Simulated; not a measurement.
Geometry relaxation, with input and output: ScAs

System: ScAs (Fm-3m, 2 atoms in the cell).
Method: DFT PBEsol, scalar-relativistic, plane waves, PAW, no spin polarisation.

The structure derives from an entry of the Crystallography Open Database. Figures and captions count atoms from 1; the log counts them from 0 in places.

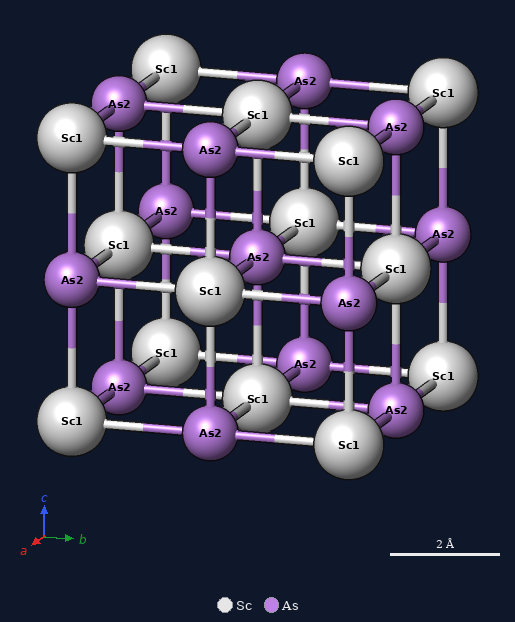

The structure as given in the input (ball-and-stick view of the cell 4 times as large as that of the calculation, set on its symmetry axes, seen slightly off an axis; atoms are numbered from 1 in the order of the input). Near neighbours in the crystal (not all of them lie inside the picture): Sc has 6 As at 2.71 Å; As has 6 Sc at 2.71 Å.

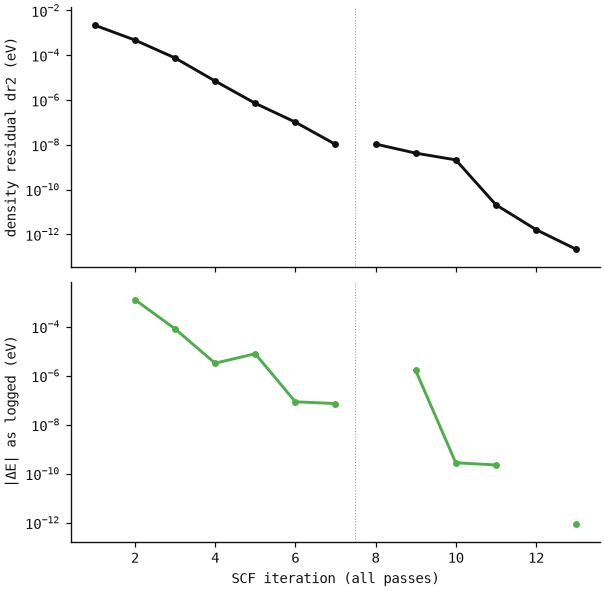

Convergence of the self-consistent field: density residual dr2 and size of the energy change against the SCF iteration. The dotted lines part the SCF passes of the relaxation: geometry steps, rejected trials and re-solves on a re-selected basis. The passes take 7 and 6 iterations.

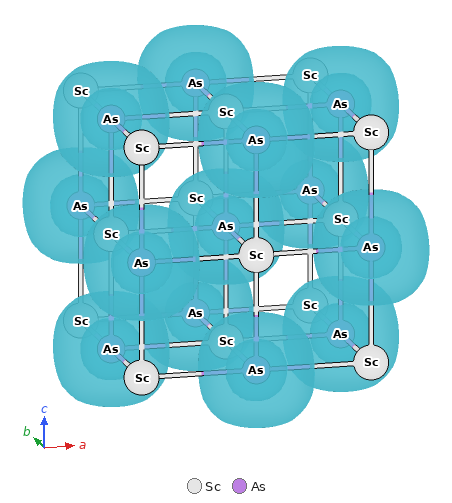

Isosurface of the electron localisation function at 0.6 (cyan), seen slightly off an axis. Core shells and regions of very low density are left out. Sticks mark near contacts. The outline is the cell set on symmetry axes. Along the contacts the grid gives the following. Sc–As (2.71 Å): the ELF is about 0.45 at the midpoint (no shared pair; the contact is polar). In a PAW calculation such maps are meaningful between the atoms, not at the nuclei.

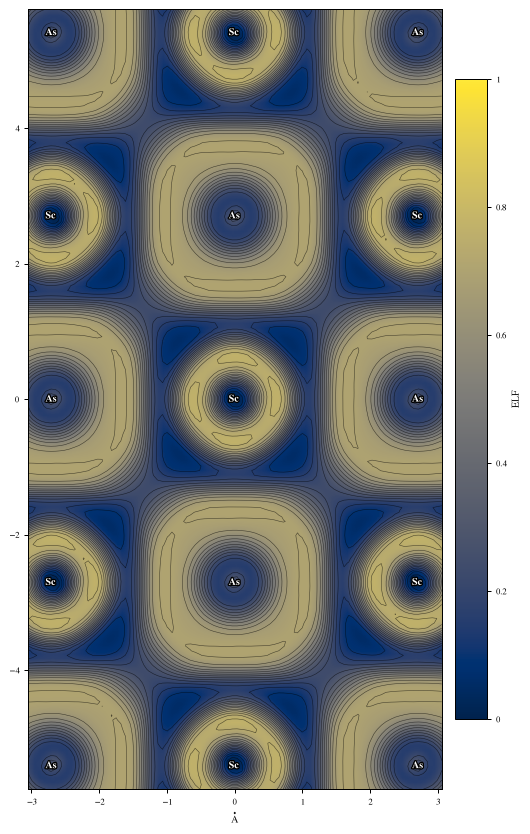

Electron localisation function on the (100) plane of the conventional cell. The section cuts through Sc and As sites. Sc–As (2.71 Å): the ELF is about 0.45 at the midpoint (no shared pair; the contact is polar). The strong features right at Sc lie inside the PAW spheres (semicore, d or f shells) and say nothing about bonding.

The input and output of the run follow.

**The input**
```yaml
crystal:
  lattice:
    - [0.0, 2.7052595844, 2.7052595844]
    - [2.7052595844, 0.0, 2.7052595844]
    - [2.7052595844, 2.7052595844, 0.0]
  atoms:
    - { symbol: Sc, position: [0.0, 0.0, 0.0] }
    - { symbol: As, position: [0.5, 0.5, 0.5] }
basis:
  ecutwfc: 420
kpoints:
  mp_grid: { grid: [14, 14, 14] }
hamiltonian:
  xc: pbesol
scf:
  occupations: { method: fermi_dirac, width: 0.15 }
output:
  forces: true
  stress: true
  eigenvalues: true
  write_density: true
  write_potential: true
  elf: true
  volumetric_format: npy
relax:
  adjacent_minimum: "off"
  f_tol: 0.001
  max_steps: 60
  cell: { stress_tol: 0.01 }
```

Run as:
```bash
dft run input.yaml --threads 1 --pin off --max-ram 2560MiB --backend cpu --events-out ev --progress --plain --runs-dir out
```

**Output**
```
band count auto-derived: 18 (N_el = 26.0; filled up to band 13; 17 by the electrons, moments and atoms)
Engine: dft, x86_64-unknown-linux-gnu
Pseudopotentials: kind: paw
Pseudopotential: Sc, paw, valence charge 11, recommended cutoff 420 eV (normal), Sc.paw
Pseudopotential: As, paw, valence charge 15, recommended cutoff 420 eV (normal), As.paw
Functional definition: PBEsol
  exchange = pbesol_x
  correlation = pbesol_c
Crystal: 2 atoms, lattice volume = 39.597 Å³
Basis set: ecut = 420 eV, 749 PW (Γ), exchange–correlation on 54×54×54 points (8 copies of the dense FFT grid, shifted against one another)
Bands: 18, of which v1, the nominal top of the filled ones, is band 13 counted from 1 (12 counted from 0)
Symmetry: 48 space group operations
Space group: Fm-3m (ITA 225), of the structure as read, at distance tolerance 3.4e-5 Å
k-points: 104 of 2744
Non-local potential: Sc, projectors of the file, l = 0: 3, l = 1: 2, l = 2: 3, l = 3: 1
Non-local potential: As, projectors of the file, l = 0: 2, l = 1: 2, l = 2: 3, l = 3: 1
PAW form: soft (Blöchl's): semilocal exchange-correlation on the pseudo side does not see the compensation charge
PAW frozen core: Sc, regenerated for the run's functional, and the local potential with it (the file was generated under x = pbe(κ = 0.804, μ = 0.2195149727645171), c = pbe(β = 0.06672455060314922))
PAW frozen core: As, regenerated for the run's functional, and the local potential with it (the file was generated under x = pbe(κ = 0.804, μ = 0.2195149727645171), c = pbe(β = 0.06672455060314922))
PAW one-centre angular grid: Sc, 590 points (default); XC on 64 Gauss nodes
PAW one-centre angular grid: As, 590 points (default); XC on 64 Gauss nodes
Initial density: superposition of atomic densities (neutral atoms: chi_scale 0, normalization atom), corrected by the library's trained network
Initial wavefunctions: pseudopotential atomic-orbital guess
Functional: x = pbesol(κ = 0.804, μ = 0.12345679012345678), c = pbesol(β = 0.046)
SCF iter   1: F=—  HF=-6927.245943 eV  |F-HF|=—  |Δ(HF+E_count)|=         —  Δρ=2.66e-3  dr2=2.20e-3  ethr=1.77e-3  ⟨swp⟩=4.8  Hψ=7700  notcnv=0
preconditioner: auto → Kerker (q_TF=auto, 2.544 Å⁻¹)  [metal: Δε(μ)=0.147 eV  Ē_g=7.378 eV  σ=0.150 eV  W_gap=0.23  n_scr=14 (ndim 8)  ℏωp=16.7 eV  f_vac=0.000  D(μ)=0.31/eV (n_scr^D=0)]
SCF iter   2: F=—  HF=-6927.244649 eV  |F-HF|=—  |Δ(HF+E_count)|=   1.29e-3  Δρ=1.21e-3  dr2=4.79e-4  ethr=8.46e-6  ⟨swp⟩=2.2  Hψ=3571  notcnv=0
SCF iter   3: F=—  HF=-6927.244566 eV  |F-HF|=—  |Δ(HF+E_count)|=   8.25e-5  Δρ=4.36e-4  dr2=7.61e-5  ethr=1.84e-6  ⟨swp⟩=3.0  Hψ=3383  notcnv=0
SCF iter   4: F=—  HF=-6927.244563 eV  |F-HF|=—  |Δ(HF+E_count)|=   3.25e-6  Δρ=1.10e-4  dr2=7.08e-6  ethr=2.93e-7  ⟨swp⟩=2.9  Hψ=3604  notcnv=0
SCF iter   5: F=—  HF=-6927.244555 eV  |F-HF|=—  |Δ(HF+E_count)|=   7.94e-6  Δρ=5.10e-5  dr2=7.16e-7  ethr=2.72e-8  ⟨swp⟩=2.0  Hψ=3115  notcnv=0
SCF iter   6: F=—  HF=-6927.244555 eV  |F-HF|=—  |Δ(HF+E_count)|=   8.65e-8  Δρ=1.50e-5  dr2=1.03e-7  ethr=3.85e-10  ⟨swp⟩=9.0  Hψ=13492  notcnv=0
SCF iter   7: F=-6927.244555 eV  HF=-6927.244555 eV  |F-HF|=1.15e-8  |Δ(HF+E_count)|=   7.30e-8  Δρ=5.16e-6  dr2=1.05e-8  ethr=3.85e-10  ⟨swp⟩=7.0  Hψ=10133  notcnv=0
SCF 1 converged in 7 iterations: F = -6927.244555 eV  dr2 = 1.05e-8
  greatest PAW one-centre occupation: 0.999 electrons in one spin orbital (limit 2), on the As atom at site 1 (counted from 0), in its partial waves of l = 2
relax step   1: F+E_penalty+E_count = -6927.24455525 eV  Δ(F+E_penalty+E_count) = +0.000e0 eV  max|allowed force component| = 2.524e-29 eV/Å  Δτ_max = 0.0000 Å  P = -0.009 GPa  Ω = 39.597 Å³  (7 SCF iters, dr2 threshold 1.00e-7 eV, accepted)
Initial density: handed on by an earlier stage of this run
Initial wavefunctions: pseudopotential atomic-orbital guess (no wavefunctions were taken with the density)
iter 1 solved again at ethr=2.81e-8 eV; its pass at ethr=3.10e-3 eV (dr2=7.31e-6 eV) is discarded
SCF iter   1: F=—  HF=-6927.244557 eV  |F-HF|=—  |Δ(HF+E_count)|=         —  Δρ=5.20e-6  dr2=1.08e-8  ethr=2.81e-8  ⟨swp⟩=3.0  Hψ=12777  notcnv=0
preconditioner: auto → Kerker (q_TF=auto, 2.544 Å⁻¹)  [metal: Δε(μ)=0.145 eV  Ē_g=7.356 eV  σ=0.150 eV  W_gap=0.23  n_scr=14 (ndim 8)  ℏωp=16.7 eV  f_vac=0.000  D(μ)=0.31/eV (n_scr^D=0)]
SCF iter   2: F=—  HF=-6927.244555 eV  |F-HF|=—  |Δ(HF+E_count)|=   1.65e-6  Δρ=3.32e-6  dr2=4.25e-9  ethr=4.15e-11  ⟨swp⟩=2.0  Hψ=3114  notcnv=0
SCF iter   3: F=—  HF=-6927.244555 eV  |F-HF|=—  |Δ(HF+E_count)|=  2.79e-10  Δρ=2.24e-6  dr2=2.12e-9  ethr=1.63e-11  ⟨swp⟩=1.0  Hψ=1872  notcnv=0
SCF iter   4: F=—  HF=-6927.244555 eV  |F-HF|=—  |Δ(HF+E_count)|=  2.27e-10  Δρ=2.71e-7  dr2=2.10e-11  ethr=8.17e-12  ⟨swp⟩=1.1  Hψ=1882  notcnv=0
SCF iter   5: F=—  HF=-6927.244555 eV  |F-HF|=—  |Δ(HF+E_count)|=    0.00e0  Δρ=8.26e-8  dr2=1.63e-12  ethr=8.09e-14 (applied; sched 1.00e-12)  ⟨swp⟩=2.0  Hψ=3112  notcnv=0
SCF iter   6: F=-6927.244555 eV  HF=-6927.244555 eV  |F-HF|=0.00e0  |Δ(HF+E_count)|=  9.09e-13  Δρ=1.84e-8  dr2=2.16e-13  ethr=1.00e-12  ⟨swp⟩=4.0  Hψ=6265  notcnv=0
SCF 2 converged in 6 iterations: F = -6927.244555 eV  dr2 = 2.16e-13
relax step   2: F+E_penalty+E_count = -6927.24455526 eV  Δ(F+E_penalty+E_count) = -7.457e-9 eV  max|allowed force component| = 2.840e-29 eV/Å  Δτ_max = 0.0000 Å  P = -0.009 GPa  Ω = 39.597 Å³  stress off target by 9.20e-3 GPa  SCF on the basis re-selected at this cell (its energy is not comparable with the rows above)  (6 SCF iters)
basis re-selected at this cell: Δ(F+E_penalty+E_count) = -7.457e-9 eV, ΔP = -0.000 GPa vs the last step (what re-selecting the basis moved, of the pressure what is left beyond the Pulay correction that the steps carried, after the strain that the cell walked since its last selection, with what the two solves' SCF thresholds leave and, on support functions, any second-order correction that the steps lacked; it is no measure of the basis error at this ecutwfc). This SCF's stress stands 9.20e-3 GPa from its target on what of the cell is left free (relax.cell.stress_tol is 1.00e-2 GPa) and its largest allowed force component is 2.84e-29 eV/Å (relax.f_tol is 1.00e-3 eV/Å): within both
SCF converged after 6 iterations
Free energy (F): -6927.244555 eV
Harris-Foulkes:  -6927.244555 eV  (|F-HF|=0.00e0)
Internal energy: -6927.220491 eV  (E = F + TS)
E sigma→0 (E₀):  -6927.232523 eV
Entropy (-TS):   -0.024064 eV (-12.032 meV/atom)
Fermi energy:    11.342792 eV
--- Per-component energies (eV) ---
  E_band       = -352.295412
  E_kinetic    = 367.471798
  E_local      = -2384.182271  (includes V_loc(G=0)·N_el)
  E_nonlocal   = -585.709896
  E_hartree    = 1172.770649
  E_xc         = -184.351866
  E_vxc        = -210.897494  (∫ρ·V_xc dr)
  E_paw        = -2724.790462  (= ΣΔE_a)
  E_vpaw       = 115.481120  (= ΣTr[D̂ρ^β])
  E_aug_tail   = 0.000019  (compensation charges beyond the density's cutoff)
  E_ewald      = -2589.523917
  E_core_change = 1.095454  (= ΣΔE_core)
  E_smearing   = -0.024064  (= −TS)
  E_closure    = -0.000000  (closes the sum)
  Σ components = -6927.244555   (vs F -6927.244555, Δ=0.00e0)
--- Forces (eV/Å), atoms counted from 1 ---
  atom   1  Sc     0.00000000     0.00000000    -0.00000000
  atom   2  As    -0.00000000    -0.00000000    -0.00000000
  max |Σ_I F_I| component: 1.47e-29 eV/Å
--- Stress (GPa, compression-positive) ---
       -0.009200       0.000000       0.000000
        0.000000      -0.009200       0.000000
        0.000000       0.000000      -0.009200
  P = ⅓ Tr σ = -0.0092 GPa (-0.092 kbar)
--- Band table (eV; the first three rows and the last of 104) ---
  k-point 0: bands = ["-37.8485", "-23.2938", "-23.2938", "-23.2757", "-23.2757", "-23.2757", "-16.5483", "-16.5483", "-16.5483", "-0.4126", "12.3624", "12.3624", "12.3624", "12.3681", "12.3681", "12.3681", "12.8579", "12.8579"]
  k-point 1: bands = ["-37.8480", "-23.2940", "-23.2940", "-23.2757", "-23.2756", "-23.2756", "-16.5539", "-16.5484", "-16.5484", "-0.3482", "11.4944", "11.7356", "11.7356", "12.4975", "12.4975", "12.8479", "13.4833", "13.4833"]
  k-point 2: bands = ["-37.8468", "-23.2944", "-23.2944", "-23.2756", "-23.2754", "-23.2754", "-16.5697", "-16.5488", "-16.5488", "-0.1600", "10.3859", "11.0541", "11.0541", "12.6661", "12.6661", "13.0706", "14.3675", "14.3675"]
  k-point 103: bands = ["-37.8368", "-23.2950", "-23.2924", "-23.2751", "-23.2741", "-23.2723", "-16.6193", "-16.6069", "-16.5838", "1.4041", "8.0879", "8.5010", "8.9431", "13.3117", "13.9256", "14.2757", "14.4164", "14.8537"]
--- Relaxed structure (1 steps of the walk, 1 accepted, 1 SCFs on fresh bases) ---
  F+E_penalty+E_count = -6927.24455526 eV   max|allowed force component| = 2.840e-29 eV/Å   (the final SCF, on the basis selected at the relaxed cell)
  cell:  # Å, volume = 39.5965 Å³
    - [0.0, 2.7052595844, 2.7052595844]
    - [2.7052595844, 0.0, 2.7052595844]
    - [2.7052595844, 2.7052595844, 0.0]
  atoms:
    - { symbol: Sc, position: [0.0, 0.0, 0.0] }
    - { symbol: As, position: [0.5000000000000001, 0.5000000000000001, 0.5000000000000001] }
```

**Trajectory as extended XYZ (Å, eV, eV/Å), 2 frames, from step=1 to step=2**
```
2
Lattice="0.0000 2.7053 2.7053 2.7053 0.0000 2.7053 2.7053 2.7053 0.0000" Properties=species:S:1:pos:R:3:forces:R:3 step=1 energy=-6927.24456 pressure_GPa=-0.01
Sc    0.0000    0.0000    0.0000    0.0000   0.0000   0.0000
As    2.7053    2.7053    2.7053    0.0000   0.0000   0.0000
2
Lattice="0.0000 2.7053 2.7053 2.7053 0.0000 2.7053 2.7053 2.7053 0.0000" Properties=species:S:1:pos:R:3:forces:R:3 step=2 energy=-6927.24456 pressure_GPa=-0.01
Sc    0.0000    0.0000    0.0000    0.0000   0.0000   0.0000
As    2.7053    2.7053    2.7053    0.0000   0.0000   0.0000
```

**Key numbers**

- outcome: converged
- space group (tolerance 0.01 Å): Fm-3m (225)
- electrons treated: 26
- free energy: −6927.2446 eV
- Fermi energy: 11.343 eV
- gap on the k-point mesh: none (metallic)
- pressure: −0.01 GPa
- final volume: 39.60 Å³
- largest force (length of the vector) at the end: under 0.001 eV/Å
- final cell: a = 3.826 Å, b = 3.826 Å, c = 3.826 Å, α = 60.00°, β = 60.00°, γ = 60.00°
- hardware: 1 thread of Intel Xeon (Granite Rapids), 360 GiB of memory available, shared host
- wall time: 6.8 s
- peak memory: 0.48 GiB

**Notes**

Results are sensitive to the k-point mesh.
